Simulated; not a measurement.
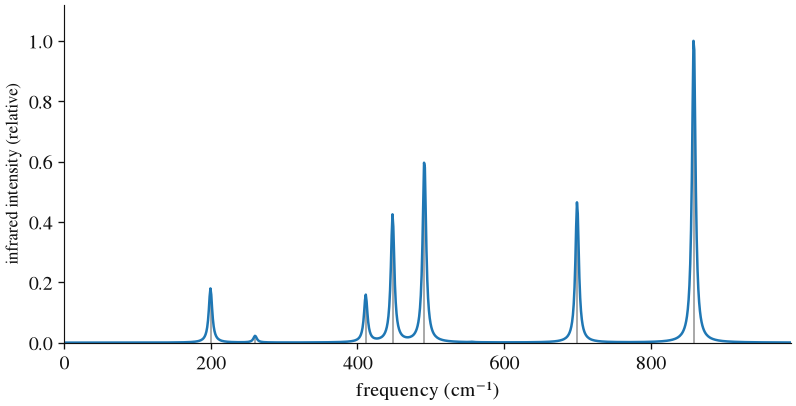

**Figure.** Infrared spectrum of the zone-centre phonons for Li₄HN, space group I4_1/a (No. 88). Lines are broadened by Lorentzians of 5.7 cm⁻¹ full width; the spectrum is scaled to its strongest line. These are zero-field (TO) frequencies; inactive modes don't show.

The strongest infrared line is at 858.6 cm⁻¹, followed by 491.3 (60 % of it), 699.5 (46 % of it) and 448.0 (41 % of it).

Computed with an electronic-structure code: perturbation theory at the zone centre of a relaxed insulator, optical modes (intensities summed over a level), dielectric tensors and Born charges, a negative frequency is imaginary, spin-unpolarised plane waves. Level: PBEsol.

```tsv
setting	value
periodic directions	3
potentials	PAW
wave cutoff	420 eV
k mesh	6×6×6
```

Structure:
```cif
data_structure
_symmetry_space_group_name_H-M 'P 1'
_symmetry_Int_Tables_number 1
_cell_length_a 5.9717
_cell_length_b 5.9717
_cell_length_c 5.9717
_cell_angle_alpha 132.483
_cell_angle_beta 132.483
_cell_angle_gamma 69.468
_cell_volume 113.63
loop_
_atom_site_label
_atom_site_type_symbol
_atom_site_fract_x
_atom_site_fract_y
_atom_site_fract_z
_atom_site_occupancy
Li1 Li 0.70066 0.59930 0.48425 1
Li2 Li 0.34930 0.36506 0.39864 1
Li3 Li 0.11506 0.21641 0.51575 1
Li4 Li 0.96641 0.95066 0.60136 1
Li5 Li 0.04934 0.65070 0.01575 1
Li6 Li 0.40070 0.88494 0.10136 1
Li7 Li 0.63494 0.03359 0.98425 1
Li8 Li 0.78359 0.29934 0.89864 1
H1 H 0.25000 0.75000 0.50000 1
H2 H 0.50000 0.50000 0.00000 1
N1 N 0.75000 0.25000 0.50000 1
N2 N 0.00000 0.00000 0.00000 1
```

Time and hardware: the PBEsol phonon run behind this took 2.3 min of wall time on 4 threads of Intel Xeon Platinum 8259CL (Skylake/Cascade Lake), with a peak memory of 1.8 GiB. Command: `dft run input.yaml --threads 4 --pin off --max-ram 7372MiB --backend cpu --events-out ev --progress --plain --runs-dir out`. The host was shared with other jobs. The program was a development build.
